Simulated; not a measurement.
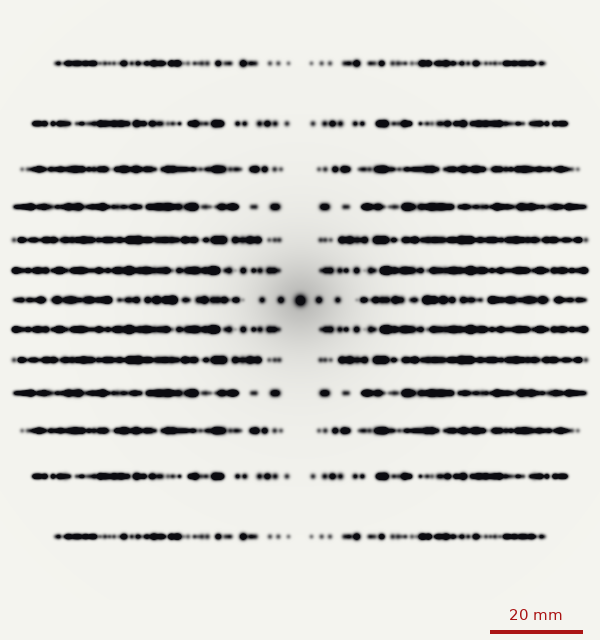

Simulated X-ray rotation photograph: Mo Kα radiation (λ = 0.7107 Å), cylindrical film of radius 57.3 mm unrolled, rotation axis vertical and normal to the beam, kinematic intensities without Lorentz or polarisation factors, the film spanning ±63° about the beam; spots down to d = 0.67 Å.

Question: What lattice repeat along the rotation axis do the layer lines give?

Answer: The first layer line lies 6.5 mm from the equator, so tan ν = 0.113, sin ν = 0.112 and the period is λ/sin ν = 6.35 Å. Further lines follow at 13.2, 20.4, 28.7, 38.7, 52.0 mm.

The crystal is ZrS3, space group P2_1/m (No. 11), a = 5.19 Å, b = 3.65 Å, c = 9.85 Å, β = 96.21°. Structure: the end point of a relaxation with DFT PBE, scalar-relativistic, plane waves, PAW.

Question: About which axis was it rotated?

Answer: About [110] (or an equivalent direction), whose length in the conventional cell is 6.348 Å.

Timing: the PBE cell relaxation behind this (8 atoms in its input) took 13 min (wall time) on one thread (processor not recorded). The command was `dft run input.yaml --threads 1 --pin off --max-ram 2560MiB --backend cpu --events-out ev --progress --plain --runs-dir out`. The program was a development build.
